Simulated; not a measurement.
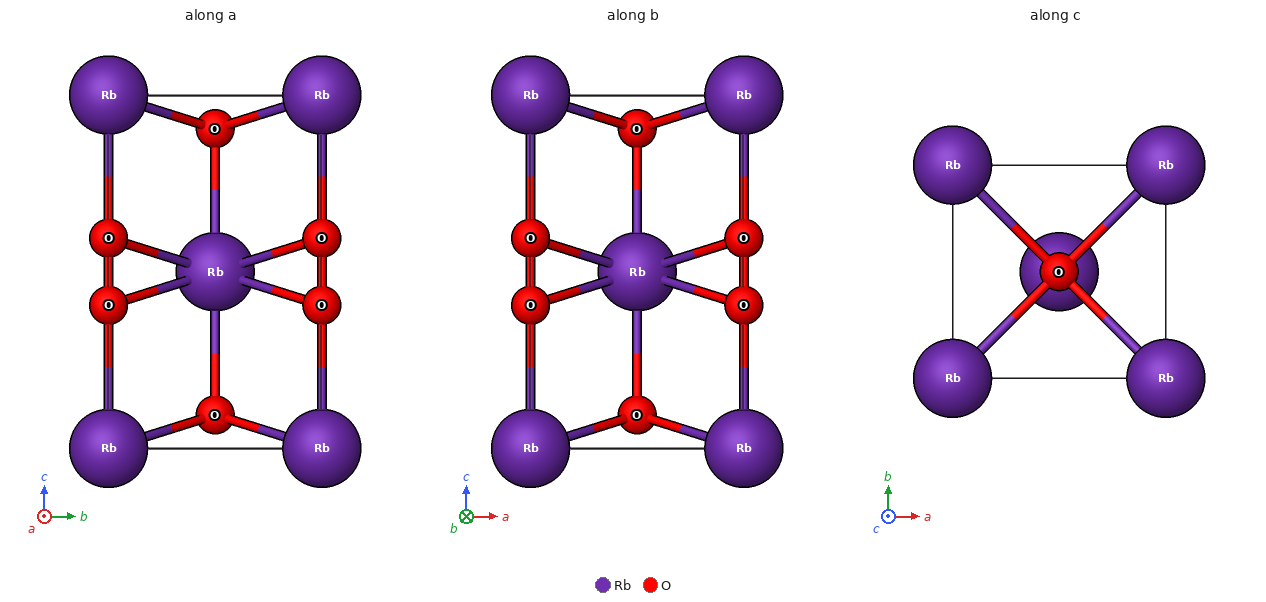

The figure gives a ball-and-stick picture of the atoms, viewed along the a axis, along the b axis and along the c axis. Atoms at the boundary of the conventional unit cell (the box) are drawn once for each face, edge or corner they touch.

Counted as bonded: O–O up to 1.53 Å, O–Rb up to 3.59 Å (cut-off distances).

The composition is RbO₂.

Question: How many neighbours does Rb have, and of what kind?

Answer: Ten O.

Question: How far does the bonding extend?

Answer: With all bonds counted the structure is a three-dimensional framework. Leaving out the bonds to Rb, what remains is separate O2 groups.

Provenance: a structure as deposited in the Crystallography Open Database. Earlier steps of the study may have refined or changed the cell and positions. It went into a calculation with the program.

Timing: the run behind this (3 atoms in its input) needed 23 s (wall time) on one thread (processor not recorded). The program was a development build.
